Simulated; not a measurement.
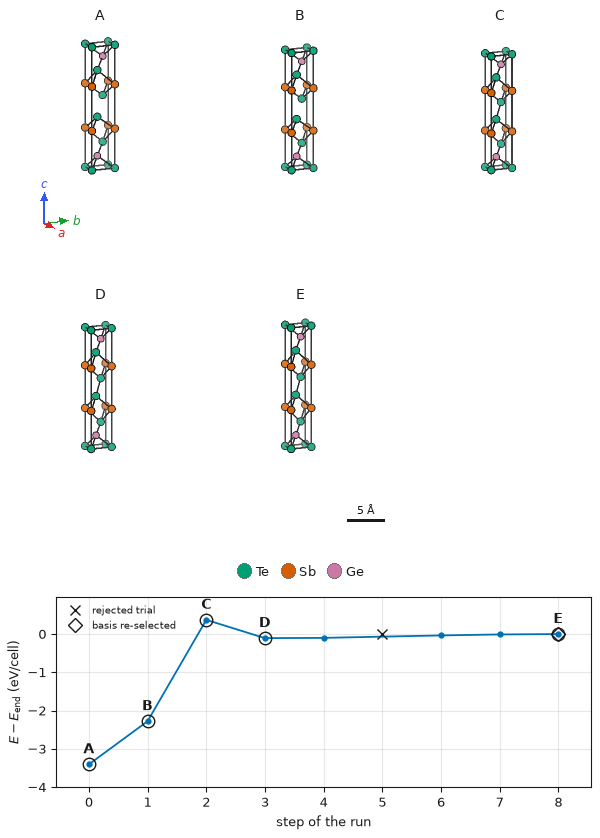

Frames of a relaxation of a crystal of Ge$_{2}$Sb$_{2}$Te$_{5}$ (set up in P-3m1), marked on the history of the run. A ball-and-stick model of the cell of the calculation, seen slightly off an axis.

The run lets cell and atoms move.

Level of theory: Kohn-Sham DFT of a periodic cell, PBE, built-in PAW.

The input:
```yaml
crystal:
  lattice:
    - [4.2940644248, 0.0, 0.0]
    - [-2.1470322124, 3.7187688774, 0.0]
    - [0.0, 0.0, 17.101346]
  atoms:
    - { symbol: Te, position: [0.6666666667, 0.3333333333, 0.419892] }
    - { symbol: Te, position: [0.3333333333, 0.6666666667, 0.580108] }
    - { symbol: Te, position: [0.3333333333, 0.6666666667, 0.201542] }
    - { symbol: Te, position: [0.6666666667, 0.3333333333, 0.798458] }
    - { symbol: Te, position: [0.0, 0.0, 0.0] }
    - { symbol: Sb, position: [0.0, 0.0, 0.320068] }
    - { symbol: Sb, position: [0.0, 0.0, 0.679932] }
    - { symbol: Ge, position: [0.6666666667, 0.3333333333, 0.102895] }
    - { symbol: Ge, position: [0.3333333333, 0.6666666667, 0.897105] }
hamiltonian:
  xc: pbe
  pseudopotentials: { kind: paw }
kpoints:
  mp_grid: { grid: [5, 5, 2] }
scf:
  occupations: { method: fermi_dirac, width: 0.05 }
output:
  forces: true
  stress: true
  eigenvalues: true
  write_density: true
  write_potential: true
  elf: true
  volumetric_format: npy
relax:
  f_tol: 0.01
  max_steps: 40
  cell: { stress_tol: 0.05, p_target: 20.0 }
```

Launched with:
```bash
dft run input.yaml --threads 4 --pin off --max-ram 11264MiB --backend cpu --events-out ev --progress --plain --runs-dir out
```

**Describe the path.**

After 6 accepted moves (8 points after the start) the energy has risen by 3.404 eV per cell of the calculation. With the target pressure of 20 GPa, the enthalpy E + pV changes by −4.663 eV per cell of the calculation. Largest force component: 0.12 eV/Å at the start, 0.0089 eV/Å at the end. The pressure goes from 0.30 to 20.02 GPa. The line search rejected the trial step at point 5 of the run, counted from 0. At 1 point the geometry stayed and the basis and grid were re-selected for the new cell (energy shift of 9.6 meV per cell of the calculation at most each time). The largest moves relative to the cell, 0.22 Å, are those of Te atoms. Largest moves by element: Te 0.22 Å, Sb 0.03 Å, Ge 0.03 Å. The drawn cell changes as follows: a = b 4.294 → 3.783 Å (−11.9 %), c 17.101 → 16.817 Å (−1.7 %); the volume changes by −23.7 %. Among the contacts that change: Te–Te 3.695 → 3.140 Å, Ge–Te 3.040 → 2.769 Å, Ge–Te 2.999 → 2.739 Å, Sb–Te 3.202 → 3.001 Å. Among the angles between lasting bonds that change: Te–Sb–Te 91.0° → 82.3°, Sb–Te–Sb 91.0° → 82.3°, Te–Sb–Te 92.3° → 99.7°. The space group stays P-3m1 (No. 164). Energy changes below include the shifts from bases selected anew. From step 0 to 1: volume −14.0 %, energy +1.127 eV per cell of the calculation. From step 1 to 2: Te atoms move most (0.18 Å), volume −12.0 %, energy +2.648 eV per cell of the calculation. From step 2 to 3: Sb atoms move most (0.02 Å), volume +1.4 %, energy −0.478 eV per cell of the calculation. From step 3 to 8: Sb atoms move most (0.02 Å), volume −0.4 %, energy +0.106 eV per cell of the calculation.

| step | E − E(0), meV/atom | largest force component, eV/Å | pressure, GPa | volume, Å³/atom | note |
| --- | --- | --- | --- | --- | --- |
| 0 | 0.00 | 0.1175 | 0.30 | 30.343 |  |
| 1 | 125.21 | 0.8134 | 10.60 | 26.081 |  |
| 2 | 419.45 | 0.2672 | 22.82 | 22.952 |  |
| 3 | 366.38 | 0.1406 | 20.33 | 23.265 |  |
| 4 | 367.17 | 0.0650 | 19.77 | 23.245 |  |
| 5 | 378.77 | 0.0412 | 19.86 | 23.152 | rejected |
| 6 | 374.27 | 0.0052 | 19.97 | 23.186 |  |
| 7 | 377.14 | 0.0088 | 20.03 | 23.163 |  |
| 8 | 378.20 | 0.0089 | 20.02 | 23.163 | same geometry, new basis |

The PBE cell relaxation behind this (9 atoms in its input) needed 45 s of wall time on 4 threads of Arm Neoverse V1, with a peak memory of 0.93 GiB. The host was shared with other jobs. The program was a development build.
